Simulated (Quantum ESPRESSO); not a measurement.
**GaAs: single-point calculation (part 2 of 2)**

Continued. System: GaAs (Pmm2, 2 atoms in the cell). Method: Kohn-Sham DFT of a periodic cell, LDA, GBRV 1.5 LDA, no spin polarisation (Quantum ESPRESSO 7.5); cutoff 761.92 eV, 10×5×9 k-mesh, fermi-dirac of 0.05 eV. The structure derives from a Materials Project entry. The volume is scaled by 1.06.

Geometry of the input (Å; fractional positions):
```
2.7275  0.0000  0.0000
0.0000  5.3728  0.0000
0.0000  0.0000  2.8774
As 0.0000  0.0000  0.0006
Ga 0.0000  0.5000  0.6494
```

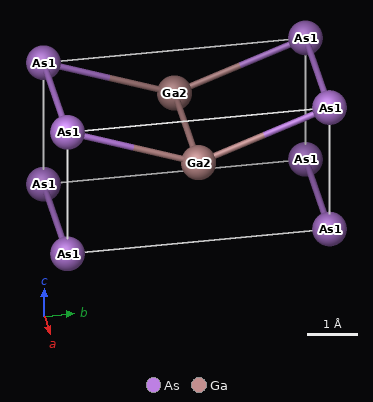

**Figure 1.** The input geometry (ball-and-stick view of the cell of the calculation, seen at an oblique angle; atoms are numbered from 1 in the order of the input). An atom can appear more than once, as a periodic image.

Output, continued:
```
   -85.9541 -85.9454 -85.9291  -6.8959  -6.8074  -6.6894  -6.6598  -6.6337
    -2.5984   2.0140   4.7339   6.0821   6.9465   9.9126  13.3497  18.6930
    19.8685  21.4589  22.4955

          k = 0.1000 0.1015 0.0000 (  2007 PWs)   bands (ev):

   -85.9509 -85.9456 -85.9293  -6.9767  -6.8626  -6.6765  -6.6451  -6.6003
    -4.9701  -0.0754   4.4516  11.4489  11.8299  12.9212  15.9534  16.4399
    18.2688  20.4676  20.5780

          k = 0.1000 0.1015 0.1053 (  2011 PWs)   bands (ev):

   -85.9512 -85.9455 -85.9293  -6.9590  -6.8444  -6.6940  -6.6436  -6.6111
    -4.7764   0.1338   4.6468   9.9516  11.6373  12.8583  14.7623  16.6716
    19.1998  20.0481  21.1788

          k = 0.1000 0.1015 0.2106 (  2012 PWs)   bands (ev):

   -85.9522 -85.9455 -85.9293  -6.9277  -6.7870  -6.7362  -6.6401  -6.6383
    -4.2135   0.7538   5.1520   7.2229  11.1811  12.1538  13.4275  17.1077
    17.7312  21.4131  22.5064

          k = 0.1000 0.1015 0.3160 (  2017 PWs)   bands (ev):

   -85.9533 -85.9454 -85.9292  -6.9059  -6.7830  -6.7095  -6.6688  -6.6363
    -3.3655   1.7026   4.4861   6.3633   8.6251  12.3825  12.8133  16.8319
    18.1724  21.5869  22.2474

          k = 0.1000 0.1015 0.4213 (  2011 PWs)   bands (ev):

   -85.9541 -85.9454 -85.9291  -6.8952  -6.8119  -6.6893  -6.6567  -6.6338
    -2.5464   2.1271   3.8439   5.9393   7.7926  10.9312  13.3722  17.5193
    18.8148  20.2992  21.4240

          k = 0.1000 0.2031 0.0000 (  2008 PWs)   bands (ev):

   -85.9509 -85.9456 -85.9293  -6.9759  -6.8484  -6.6776  -6.6460  -6.6003
    -4.8456  -0.8586   6.7690   9.9202  11.5785  11.9412  15.8558  16.3482
    17.4823  19.7966  20.9138

          k = 0.1000 0.2031 0.1053 (  2007 PWs)   bands (ev):

   -85.9512 -85.9455 -85.9293  -6.9579  -6.8320  -6.6971  -6.6442  -6.6110
    -4.6500  -0.6408   6.9170   9.6592  10.5617  11.7627  14.1247  16.1431
    19.3304  20.9593  21.7531

          k = 0.1000 0.2031 0.2106 (  2004 PWs)   bands (ev):

   -85.9522 -85.9455 -85.9293  -6.9258  -6.7781  -6.7422  -6.6405  -6.6381
    -4.0872   0.0130   6.7947   7.6915  10.3180  11.6183  12.2279  16.7443
    18.9836  21.2562  21.7666

          k = 0.1000 0.2031 0.3160 (  2008 PWs)   bands (ev):

   -85.9533 -85.9454 -85.9292  -6.9043  -6.7898  -6.7038  -6.6684  -6.6365
    -3.2505   1.0865   4.5887   7.0444   9.2897  11.8216  12.8765  16.6314
    17.8241  19.2149  21.6675

          k = 0.1000 0.2031 0.4213 (  2006 PWs)   bands (ev):

   -85.9541 -85.9454 -85.9291  -6.8942  -6.8189  -6.6892  -6.6518  -6.6340
    -2.4567   2.3399   3.0997   5.1583   9.8118  12.2243  13.4156  15.6149
    17.2632  18.9192  20.8766

          k = 0.2000 0.0000 0.0000 (  2018 PWs)   bands (ev):

   -85.9507 -85.9454 -85.9311  -6.9162  -6.8239  -6.6920  -6.6713  -6.6365
    -4.4975   1.2573   3.7218   8.4137  12.2658  13.6360  15.1997  16.4473
    17.7469  19.3001  20.4992

          k = 0.2000 0.0000 0.1053 (  2011 PWs)   bands (ev):

   -85.9511 -85.9454 -85.9311  -6.8864  -6.8163  -6.6928  -6.6846  -6.6496
    -4.3054   1.4540   3.9388   8.5809  10.4049  13.7763  15.0214  15.6676
    17.9086  20.0924  20.6712

          k = 0.2000 0.0000 0.2106 (  2013 PWs)   bands (ev):

   -85.9521 -85.9454 -85.9310  -6.8290  -6.7811  -6.7274  -6.6850  -6.6823
    -3.7443   2.0235   4.5724   7.5650   9.1312  12.5039  14.0065  14.6129
    18.2737  19.5157  20.7072

          k = 0.2000 0.0000 0.3160 (  2011 PWs)   bands (ev):

   -85.9532 -85.9453 -85.9309  -6.8055  -6.7708  -6.7220  -6.6988  -6.6804
    -2.8926   2.7592   5.3809   5.5514   9.5674  10.0814  12.1254  15.2477
    18.8845  19.1389  20.1479

          k = 0.2000 0.0000 0.4213 (  1996 PWs)   bands (ev):

   -85.9539 -85.9452 -85.9309  -6.7987  -6.7960  -6.7440  -6.6773  -6.6441
    -2.0607   2.5546   5.2635   6.5857   7.5067  10.4746  10.5394  15.5491
    18.4863  19.7367  20.7050

          k = 0.2000 0.1015 0.0000 (  2023 PWs)   bands (ev):

   -85.9507 -85.9454 -85.9311  -6.9161  -6.8157  -6.6932  -6.6717  -6.6364
    -4.4311   0.5011   4.9816   8.4843  12.2678  12.9297  13.7439  16.5797
    18.3940  18.9766  21.0260

          k = 0.2000 0.1015 0.1053 (  2017 PWs)   bands (ev):

   -85.9511 -85.9454 -85.9311  -6.8863  -6.8090  -6.6946  -6.6849  -6.6495
    -4.2381   0.7107   5.1757   8.6476  10.4624  12.9743  13.8277  15.4061
    18.6316  19.8077  20.7967

          k = 0.2000 0.1015 0.2106 (  2015 PWs)   bands (ev):

   -85.9521 -85.9454 -85.9310  -6.8279  -6.7770  -6.7298  -6.6854  -6.6819
    -3.6768   1.3308   5.6778   7.6911   9.2022  11.7188  13.7991  14.2931
    18.1175  19.2710  21.2253

          k = 0.2000 0.1015 0.3160 (  2014 PWs)   bands (ev):

   -85.9532 -85.9453 -85.9309  -6.8041  -6.7741  -6.7218  -6.6963  -6.6806
    -2.8299   2.2768   4.9950   6.8606   9.1476   9.9737  12.9052  14.9263
    17.4555  18.9148  20.3458

          k = 0.2000 0.1015 0.4213 (  2006 PWs)   bands (ev):

   -85.9539 -85.9452 -85.9309  -6.8026  -6.7944  -6.7438  -6.6776  -6.6421
    -2.0103   2.6697   4.3753   6.4711   8.3261  10.5650  11.4805  15.5553
    17.7190  18.4469  19.7642

          k = 0.2000 0.2031 0.0000 (  2020 PWs)   bands (ev):

   -85.9507 -85.9454 -85.9311  -6.9160  -6.8023  -6.6954  -6.6722  -6.6364
    -4.3095  -0.2759   7.2611   8.6102  10.4538  12.3773  12.7007  16.9329
    18.0399  20.2984  20.5747

          k = 0.2000 0.2031 0.1053 (  2015 PWs)   bands (ev):

   -85.9511 -85.9454 -85.9311  -6.8862  -6.7970  -6.6980  -6.6853  -6.6493
    -4.1154  -0.0583   7.4083   8.7635  10.2112  11.0508  12.8824  14.7992
    19.7410  20.6802  22.1511

          k = 0.2000 0.2031 0.2106 (  2003 PWs)   bands (ev):

   -85.9521 -85.9453 -85.9310  -6.8266  -6.7692  -6.7346  -6.6861  -6.6814
    -3.5548   0.5942   7.2904   8.1377   9.3365  10.8619  12.1430  13.6277
    19.3795  20.7174  21.2256

          k = 0.2000 0.2031 0.3160 (  2013 PWs)   bands (ev):

   -85.9532 -85.9453 -85.9309  -6.8014  -6.7796  -6.7216  -6.6922  -6.6812
    -2.7187   1.6635   5.0904   7.5489   9.8110  10.0356  12.3576  14.5203
    17.3000  18.8669  19.6578

          k = 0.2000 0.2031 0.4213 (  2005 PWs)   bands (ev):

   -85.9539 -85.9452 -85.9309  -6.8079  -6.7928  -6.7436  -6.6779  -6.6389
    -1.9237   2.8985   3.6125   5.7142  10.2919  10.6200  12.7836  15.3265
    16.4824  17.4241  18.1367

          k = 0.3000 0.0000 0.0000 (  2030 PWs)   bands (ev):

   -85.9506 -85.9453 -85.9333  -6.8828  -6.7491  -6.7265  -6.6807  -6.6659
    -3.6395   2.2207   4.5379   5.6673  10.6897  12.9130  14.5323  16.4403
    17.3384  20.2040  21.3298

          k = 0.3000 0.0000 0.1053 (  2017 PWs)   bands (ev):

   -85.9510 -85.9453 -85.9333  -6.8502  -6.7470  -6.7213  -6.6962  -6.6808
    -3.4481   2.4185   4.7527   5.8468  10.8175  11.1764  14.6778  16.2902
    16.4947  20.5857  21.4224

          k = 0.3000 0.0000 0.2106 (  2020 PWs)   bands (ev):

   -85.9519 -85.9452 -85.9332  -6.7730  -6.7423  -6.7352  -6.7175  -6.7031
    -2.8888   2.9905   5.3794   6.3508   8.3739  11.3047  13.7630  14.5915
    15.8874  18.5967  20.2167

          k = 0.3000 0.0000 0.3160 (  2009 PWs)   bands (ev):

   -85.9531 -85.9451 -85.9331  -6.7823  -6.7617  -6.7338  -6.7137  -6.6524
    -2.0381   3.7191   6.1178   6.3434   7.1744  10.4995  12.5124  12.9532
    16.4878  16.5826  19.8424

          k = 0.3000 0.0000 0.4213 (  2014 PWs)   bands (ev):

   -85.9538 -85.9451 -85.9331  -6.8098  -6.7880  -6.7304  -6.7014  -6.5966
    -1.2044   3.4249   6.1017   7.3474   7.7877   8.4421  11.3584  12.6804
    15.7507  17.6863  18.0011

          k = 0.3000 0.1015 0.0000 (  2028 PWs)   bands (ev):

   -85.9506 -85.9453 -85.9333  -6.8821  -6.7507  -6.7196  -6.6807  -6.6662
    -3.5783   1.4575   5.6944   5.8399  10.2117  12.9195  14.2759  15.8402
    17.4827  19.7886  21.8465

          k = 0.3000 0.1015 0.1053 (  2021 PWs)   bands (ev):

   -85.9510 -85.9453 -85.9333  -6.8492  -6.7485  -6.7159  -6.6958  -6.6813
    -3.3860   1.6670   5.8823   6.0219  10.3964  11.1752  14.2597  15.9001
    16.3990  20.4001  21.2651

          k = 0.3000 0.1015 0.2106 (  2015 PWs)   bands (ev):

   -85.9519 -85.9452 -85.9332  -6.7713  -6.7437  -6.7350  -6.7190  -6.6996
    -2.8261   2.2865   6.4069   6.4907   8.5041  10.8771  12.9293  14.7032
    16.5677  18.7350  19.1197

          k = 0.3000 0.1015 0.3160 (  2011 PWs)   bands (ev):

   -85.9531 -85.9451 -85.9331  -6.7821  -6.7643  -6.7342  -6.7100  -6.6524
    -1.9793   3.2301   5.7578   7.1674   7.6650  10.0199  12.0883  13.7472
    16.1293  17.7439  18.4108

          k = 0.3000 0.1015 0.4213 (  1997 PWs)   bands (ev):

   -85.9538 -85.9451 -85.9331  -6.8096  -6.7905  -6.7307  -6.6989  -6.5963
    -1.1564   3.5445   5.2115   7.2629   7.8986   9.1532  12.1924  12.8391
    15.2372  17.0791  18.6680

          k = 0.3000 0.2031 0.0000 (  2031 PWs)   bands (ev):

   -85.9506 -85.9453 -85.9333  -6.8810  -6.7526  -6.7091  -6.6807  -6.6667
    -3.4672   0.6909   5.8896   7.8651   9.7684  11.4915  13.0287  17.7478
    17.8514  19.0173  20.6774

          k = 0.3000 0.2031 0.1053 (  2033 PWs)   bands (ev):

   -85.9510 -85.9453 -85.9333  -6.8478  -6.7504  -6.7079  -6.6946  -6.6825
    -3.2738   0.9073   6.0625   8.0175   9.9568  11.0565  11.9540  15.6764
    17.9724  20.1010  20.9817

          k = 0.3000 0.2031 0.2106 (  2017 PWs)   bands (ev):

   -85.9519 -85.9452 -85.9332  -6.7685  -6.7458  -6.7348  -6.7207  -6.6946
    -2.7139   1.5554   6.5398   8.0707   8.7825  10.5755  11.9735  13.1103
    17.9311  18.9980  20.3497

          k = 0.3000 0.2031 0.3160 (  2010 PWs)   bands (ev):

   -85.9531 -85.9451 -85.9331  -6.7819  -6.7682  -6.7347  -6.7045  -6.6523
    -1.8755   2.6165   5.8359   7.3298   8.2840  10.5909  11.7467  13.2407
    16.2147  17.7180  18.4981

          k = 0.3000 0.2031 0.4213 (  2002 PWs)   bands (ev):

   -85.9538 -85.9451 -85.9331  -6.8093  -6.7946  -6.7311  -6.6951  -6.5958
    -1.0740   3.8126   4.4051   6.5767   7.9354  10.9442  12.7205  13.5872
    14.9487  16.2615  17.2490

          k = 0.4000 0.0000 0.0000 (  2032 PWs)   bands (ev):

   -85.9504 -85.9452 -85.9350  -6.8674  -6.7942  -6.7162  -6.6615  -6.6386
    -2.6181   3.2582   3.7761   5.4370   8.1233  12.6413  13.5641  17.0849
    18.4026  21.2913  22.3082

          k = 0.4000 0.0000 0.1053 (  2022 PWs)   bands (ev):

   -85.9508 -85.9451 -85.9350  -6.8358  -6.7916  -6.7342  -6.6760  -6.6309
    -2.4274   3.4573   3.9578   5.6496   8.3088  11.8869  12.8443  16.8853
    17.5284  19.5980  22.1129

          k = 0.4000 0.0000 0.2106 (  2017 PWs)   bands (ev):

   -85.9518 -85.9451 -85.9350  -6.7852  -6.7810  -6.7597  -6.7123  -6.6061
    -1.8693   4.0319   4.4786   6.2680   8.8121   9.1969  13.4387  14.7718
    15.8774  16.6765  20.2262

          k = 0.4000 0.0000 0.3160 (  1995 PWs)   bands (ev):

   -85.9529 -85.9450 -85.9349  -6.8295  -6.7779  -6.7528  -6.6964  -6.5595
    -1.0169   4.8592   5.1055   7.0405   7.2109   9.4203  12.1315  13.8253
    14.4793  14.6699  17.7053

          k = 0.4000 0.0000 0.4213 (  2001 PWs)   bands (ev):

   -85.9537 -85.9450 -85.9348  -6.8613  -6.7796  -6.7724  -6.6696  -6.5145
    -0.1739   4.4827   5.6441   7.1666   8.1688   9.2170  10.4952  12.4063
    13.6269  15.7624  15.8571

          k = 0.4000 0.1015 0.0000 (  2025 PWs)   bands (ev):

   -85.9504 -85.9452 -85.9350  -6.8666  -6.7953  -6.7162  -6.6618  -6.6329
    -2.5679   2.7039   3.5897   6.5967   7.8576  13.5442  13.5740  15.4067
    18.5472  20.8355  21.5034

          k = 0.4000 0.1015 0.1053 (  2031 PWs)   bands (ev):

   -85.9508 -85.9451 -85.9350  -6.8348  -6.7927  -6.7342  -6.6766  -6.6260
    -2.3760   2.9135   3.7700   6.7877   8.0548  11.9239  13.7287  15.3761
    17.3384  19.6283  21.3967

          k = 0.4000 0.1015 0.2106 (  2019 PWs)   bands (ev):

   -85.9518 -85.9451 -85.9350  -6.7860  -6.7808  -6.7580  -6.7134  -6.6035
    -1.8159   3.5345   4.2844   7.2869   8.6021   9.3010  13.8668  14.2809
    15.8496  16.8673  19.4394

          k = 0.4000 0.1015 0.3160 (  2013 PWs)   bands (ev):

   -85.9529 -85.9450 -85.9349  -6.8294  -6.7785  -6.7544  -6.6939  -6.5589
    -0.9645   4.4910   5.0149   6.6510   8.2924   9.4386  11.4949  13.8942
    14.8675  15.7528  17.1169

          k = 0.4000 0.1015 0.4213 (  1996 PWs)   bands (ev):

   -85.9537 -85.9450 -85.9348  -6.8611  -6.7814  -6.7728  -6.6672  -6.5145
    -0.1287   4.6041   5.6786   6.2618   8.1673   9.8033  10.5684  13.0751
    13.5149  14.9563  17.0507

          k = 0.4000 0.2031 0.0000 (  2027 PWs)   bands (ev):

   -85.9504 -85.9452 -85.9350  -6.8653  -6.7971  -6.7162  -6.6621  -6.6237
    -2.4787   1.9691   3.7391   6.7653   9.3533  12.4543  13.6876  15.7271
    18.4455  18.9810  20.1629

          k = 0.4000 0.2031 0.1053 (  2022 PWs)   bands (ev):

   -85.9508 -85.9451 -85.9350  -6.8332  -6.7943  -6.7341  -6.6774  -6.6182
    -2.2847   2.1822   3.9145   6.9713   9.5048  11.8434  12.8673  15.8410
    16.8386  18.4370  20.3293

          k = 0.4000 0.2031 0.2106 (  2032 PWs)   bands (ev):

   -85.9518 -85.9451 -85.9350  -6.7873  -6.7806  -6.7553  -6.7152  -6.5991
    -1.7215   2.8214   4.4129   7.5486   9.1021  10.0948  12.9568  14.1315
    15.9175  17.1035  18.8415

          k = 0.4000 0.2031 0.3160 (  2019 PWs)   bands (ev):

   -85.9529 -85.9450 -85.9349  -6.8292  -6.7795  -6.7567  -6.6899  -6.5579
    -0.8730   3.8717   5.1162   6.7414   8.2881  10.0288  11.8171  13.8633
    14.5382  15.7715  18.2898

          k = 0.4000 0.2031 0.4213 (  2012 PWs)   bands (ev):

   -85.9537 -85.9449 -85.9348  -6.8609  -6.7843  -6.7733  -6.6635  -6.5144
    -0.0512   4.9119   5.3770   5.7771   7.5758   9.8909  12.1653  12.7834
    14.1275  14.7187  18.4001

          k =-0.5000 0.0000 0.0000 (  2044 PWs)   bands (ev):

   -85.9504 -85.9451 -85.9357  -6.8624  -6.8112  -6.7297  -6.6599  -6.6047
    -2.0307   2.4457   4.7400   5.8975   6.5752  11.8159  13.8609  17.4525
    19.0248  22.0957  22.1789

          k =-0.5000 0.0000 0.1053 (  2022 PWs)   bands (ev):

   -85.9508 -85.9451 -85.9357  -6.8311  -6.8085  -6.7485  -6.6742  -6.5962
    -1.8404   2.6340   4.9340   6.1089   6.7632  12.0233  12.2537  17.2539
    18.2203  18.7880  22.2196

          k =-0.5000 0.0000 0.2106 (  2032 PWs)   bands (ev):

   -85.9518 -85.9450 -85.9356  -6.8016  -6.7954  -6.7579  -6.7100  -6.5692
    -1.2822   3.1721   5.5042   6.7223   7.2780   9.5917  12.6432  15.4999
    15.8031  16.2724  19.2775

          k =-0.5000 0.0000 0.3160 (  2000 PWs)   bands (ev):

   -85.9529 -85.9450 -85.9356  -6.8474  -6.7938  -6.7502  -6.6926  -6.5215
    -0.4252   3.9523   6.1226   7.5484   7.6507   7.9152  12.7325  13.6201
    13.6602  14.5215  16.7026

          k =-0.5000 0.0000 0.4213 (  2002 PWs)   bands (ev):

   -85.9536 -85.9449 -85.9355  -6.8806  -6.7886  -6.7760  -6.6631  -6.4778
     0.4313   4.6544   5.1095   8.2395   8.3463   8.5759  10.3434  12.7044
    13.0207  14.9149  14.9486

          k =-0.5000 0.1015 0.0000 (  2030 PWs)   bands (ev):

   -85.9504 -85.9451 -85.9357  -6.8616  -6.8122  -6.7297  -6.6601  -6.5993
    -1.9914   2.5595   3.7110   6.1387   7.4527  12.7106  13.8637  15.8602
    19.1803  20.6827  21.6434

          k =-0.5000 0.1015 0.1053 (  2032 PWs)   bands (ev):

   -85.9508 -85.9451 -85.9357  -6.8301  -6.8094  -6.7485  -6.6747  -6.5916
    -1.7993   2.7440   3.9164   6.3386   7.6416  12.2889  12.8984  15.8262
    18.0097  18.8612  20.6870

          k =-0.5000 0.1015 0.2106 (  2034 PWs)   bands (ev):

   -85.9518 -85.9450 -85.9356  -6.8023  -6.7953  -6.7563  -6.7110  -6.5666
    -1.2374   3.2702   4.5306   6.8999   8.1262   9.6995  13.3923  14.6125
    16.0118  16.2854  18.4820

          k =-0.5000 0.1015 0.3160 (  2006 PWs)   bands (ev):

   -85.9529 -85.9450 -85.9356  -6.8473  -6.7942  -6.7516  -6.6903  -6.5207
    -0.3786   4.0274   5.4930   7.0786   7.6634   9.1857  12.1055  13.1725
    14.8417  15.2724  16.1148

          k =-0.5000 0.1015 0.4213 (  1998 PWs)   bands (ev):

   -85.9536 -85.9449 -85.9355  -6.8805  -6.7890  -6.7776  -6.6609  -6.4776
     0.4748   4.6970   5.2155   7.0616   8.2115   9.1934  10.7925  12.2952
    13.9991  14.0156  16.2085

          k =-0.5000 0.2031 0.0000 (  2016 PWs)   bands (ev):

   -85.9504 -85.9451 -85.9357  -6.8604  -6.8138  -6.7296  -6.6603  -6.5906
    -1.9226   2.7834   2.9171   5.5046   9.7695  13.0281  14.0120  14.8059
    17.6065  19.4870  20.8603

          k =-0.5000 0.2031 0.1053 (  2022 PWs)   bands (ev):

   -85.9508 -85.9451 -85.9357  -6.8286  -6.8108  -6.7484  -6.6753  -6.5842
    -1.7274   2.9589   3.1248   5.7215   9.9132  12.2406  13.4296  14.9417
    17.4998  17.5305  19.6655

          k =-0.5000 0.2031 0.2106 (  2018 PWs)   bands (ev):

   -85.9518 -85.9450 -85.9356  -6.8034  -6.7951  -6.7538  -6.7126  -6.5623
    -1.1593   3.4574   3.7515   6.3458   9.5071  10.4518  13.5995  14.8298
    14.9347  16.2639  17.8505

          k =-0.5000 0.2031 0.3160 (  2020 PWs)   bands (ev):

   -85.9529 -85.9449 -85.9356  -6.8471  -6.7950  -6.7538  -6.6868  -6.5195
    -0.2977   4.1644   4.7942   7.1539   7.2718  10.2521  12.4092  13.3033
    14.7535  14.7981  17.4139

          k =-0.5000 0.2031 0.4213 (  2016 PWs)   bands (ev):

   -85.9536 -85.9449 -85.9355  -6.8803  -6.7896  -6.7801  -6.6575  -6.4774
     0.5491   4.7700   5.4517   6.2084   8.1498   8.5681  12.0016  12.5792
    13.1582  15.1987  18.4622

     the Fermi energy is     8.0161 ev

!    total energy              =    -454.75931167 Ry
     estimated scf accuracy    <          2.7E-10 Ry
     smearing contrib. (-TS)   =      -0.00054044 Ry
     internal energy E=F+TS    =    -454.75877123 Ry

     The total energy is F=E-TS. E is the sum of the following terms:
     one-electron contribution =    -421.38942744 Ry
     hartree contribution      =     219.14673713 Ry
     xc contribution           =     -78.68499371 Ry
     ewald contribution        =    -173.83108722 Ry

     convergence has been achieved in  11 iterations

     Computing stress (Cartesian axis) and pressure

          total   stress  (Ry/bohr**3)                   (kbar)     P=      -77.14
  -0.00063033   0.00000000   0.00000000          -92.72        0.00        0.00
   0.00000000  -0.00045977   0.00000000            0.00      -67.63        0.00
   0.00000000   0.00000000  -0.00048316            0.00        0.00      -71.07

=------------------------------------------------------------------------------=
   JOB DONE.
=------------------------------------------------------------------------------=
```

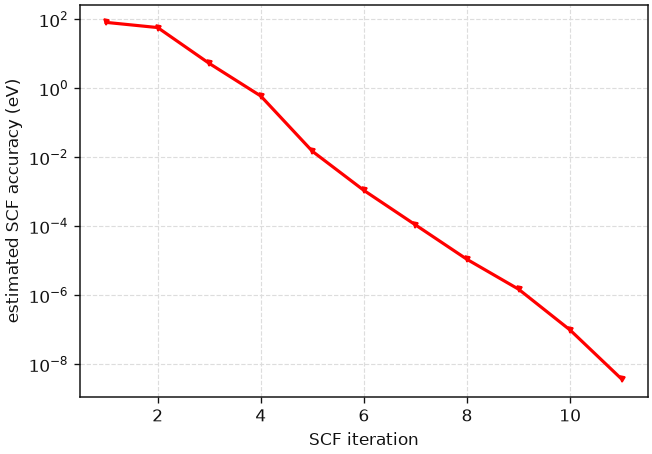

**Figure 2.** Convergence of the self-consistent field: estimated SCF accuracy against the iteration. The field takes 11 iterations in all.

Summary:

- outcome: converged
- space group (tolerance 0.01 Å): Pmm2 (25)
- electrons treated: 24
- free energy: −6187.3156 eV
- Fermi energy: 8.016 eV
- gap on the k-point mesh: none (metallic)
- pressure: −7.71 GPa
- wall time: 26 s (CPU time 52 s)
- peak memory: 0.32 GiB

Remarks:

The cell is under a tension of 7.7 GPa at this level, so it is not at its equilibrium volume.

Hardware used: 2 MPI ranks of Intel Xeon Platinum 8488C (Sapphire Rapids). The host was shared with other jobs.
